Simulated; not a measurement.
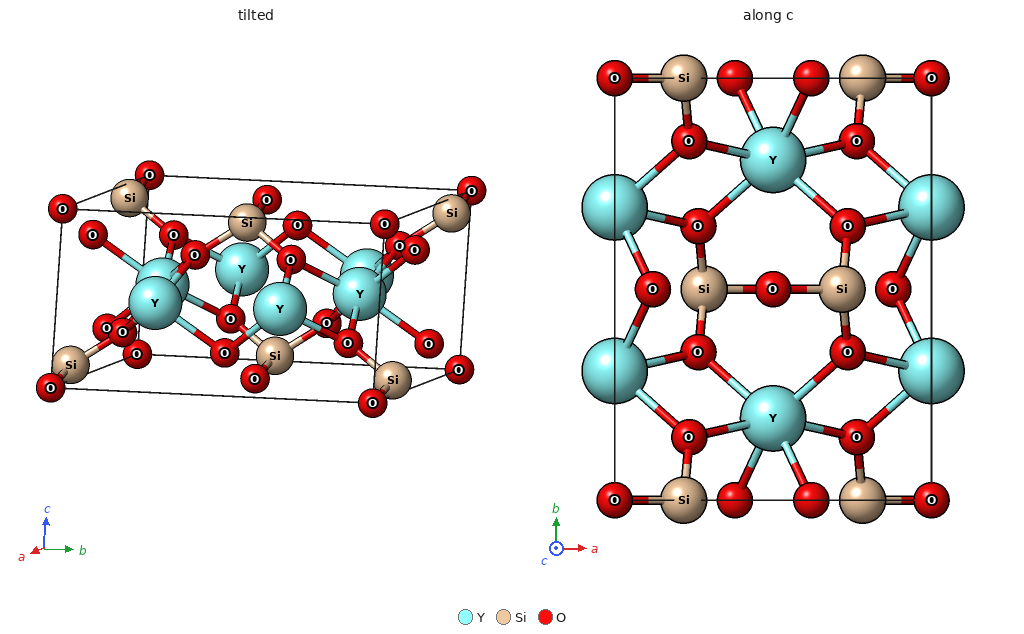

The image is a ball-and-stick drawing of a crystal, viewed slightly off an axis and along the c axis. The frame is the conventional unit cell; atoms at its boundary are shown with their periodic copies. Cell: a = 6.91 Å, b = 9.02 Å, c = 4.75 Å, α = 90.00°, β = 101.73°, γ = 90.00°.

Shown is a measured structure from the Crystallography Open Database, scaled to 102.0 % of the listed volume, as it stood before any relaxation. It was run through an electronic-structure code as a DFT input.

Describe the crystal.

Chemical formula Y2Si2O7. The symmetry is that of C2/m (No. 12), on a base-centred monoclinic lattice. One cell contains 4 Y, 4 Si, 14 O, 22 atoms in all. Each Y is bonded to six O at about 2.3 Å. Si bonds to four O in a tetrahedral arrangement at about 1.6 Å. O takes three kinds of site: 2a with two Si in a linear arrangement at about 1.6 Å; 4i with two Y and one Si (about 2.3 Å to Y, 1.6 Å to Si); 8j with two Y and one Si (about 2.3 Å to Y, 1.6 Å to Si). The bonds build a three-dimensional framework.

Theory: DFT, PAW plane waves, r2SCAN. Numerical settings: a 500 eV plane-wave basis, k-points about 0.23 Å⁻¹ apart, cold smearing of 0.16 eV, no spin polarisation.

Classify it as metallic or gapped, with the value.

An insulator at this level, with a gap of 5.40 eV on the k-mesh.

State the Bader charges by element.

Y +2.31 e; Si +3.32 e; O -1.72 to -1.59 e.

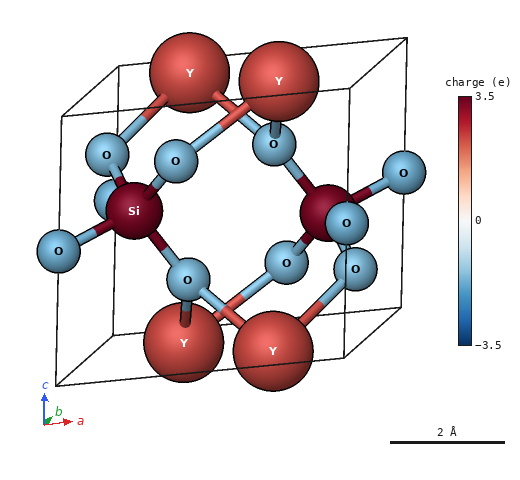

The atoms coloured by those charges. The run's cell of 11 atoms is drawn, so axes and origin can differ from the first picture.

Does this geometry sit at a stationary point of the energy?

No. The largest force is 0.22 eV/Å, on O. The pressure is -2.1 GPa, so the cell would contract.

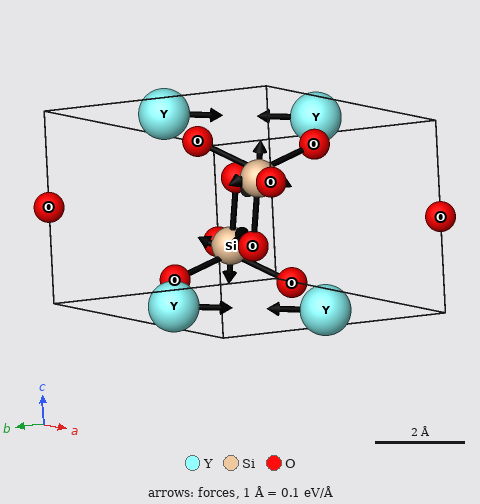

The forces as arrows. The run's cell of 11 atoms is drawn, so axes and origin can differ from the first picture.

Run time: the run behind this (11 atoms in its input) needed 2.5 min (wall time) on one thread of Intel Xeon Platinum 8488C (Sapphire Rapids). The command was `dft run input.yaml --threads 1 --pin off --max-ram 2560MiB --backend cpu --events-out ev --progress --plain --runs-dir out`. The host was shared, so the time is rough. The program was a development build.
